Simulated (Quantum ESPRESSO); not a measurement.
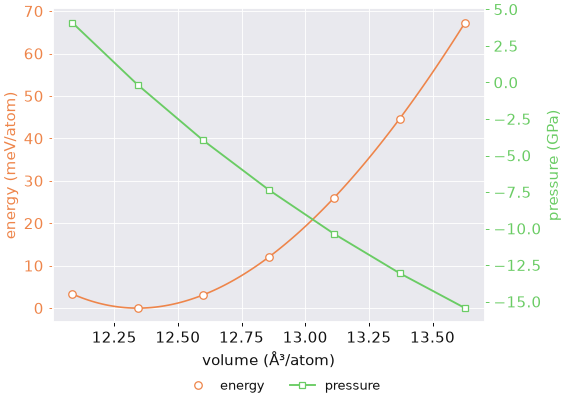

The figure shows the energy and pressure against volume for BaTiO₃, space group P4mm (No. 99).

Cell as given: a = 4.000 Å, b = 4.000 Å, c = 4.018 Å, α = 90.00°, β = 90.00°, γ = 90.00°; 5 atoms.

Method: plane-wave DFT, no spin polarisation; energies at scaled volumes of the given cell, shape and fractions fixed, counted from the fit's minimum, third-order Birch-Murnaghan fit (Quantum ESPRESSO 7.5). Level: LDA.

```
       setting         value
        k mesh         7×7×7
   occupations   Fermi–Dirac
smearing width       0.05 eV
    potentials  GBRV 1.5 LDA
   wave cutoff      612.3 eV
density cutoff       4898 eV
```

Tabulate the plotted points.

```json
{"volume (Å³/atom)": "12.08", "energy (meV/atom)": "3.36", "pressure (GPa)": "4.10"}
{"volume (Å³/atom)": "12.34", "energy (meV/atom)": "0.01", "pressure (GPa)": "-0.16"}
{"volume (Å³/atom)": "12.60", "energy (meV/atom)": "3.11", "pressure (GPa)": "-3.96"}
{"volume (Å³/atom)": "12.86", "energy (meV/atom)": "12.00", "pressure (GPa)": "-7.34"}
{"volume (Å³/atom)": "13.11", "energy (meV/atom)": "26.03", "pressure (GPa)": "-10.36"}
{"volume (Å³/atom)": "13.37", "energy (meV/atom)": "44.64", "pressure (GPa)": "-13.05"}
{"volume (Å³/atom)": "13.63", "energy (meV/atom)": "67.33", "pressure (GPa)": "-15.44"}
```

Limits of the calculation: the atomic fractions, and in a volume scan the shape, are frozen while scaling, which makes layered, chain and framework solids too stiff.

Cost: the LDA equation of state behind this (5 atoms in its input) needed 2.3 min (wall time) on 2 MPI ranks of Intel Xeon 6975P-C (Granite Rapids). Command: `OMP_NUM_THREADS=1 mpirun -n 2 pw.x -nk 2 -in pw.in > pw.out`. The host was shared with other jobs, which can slow a run.
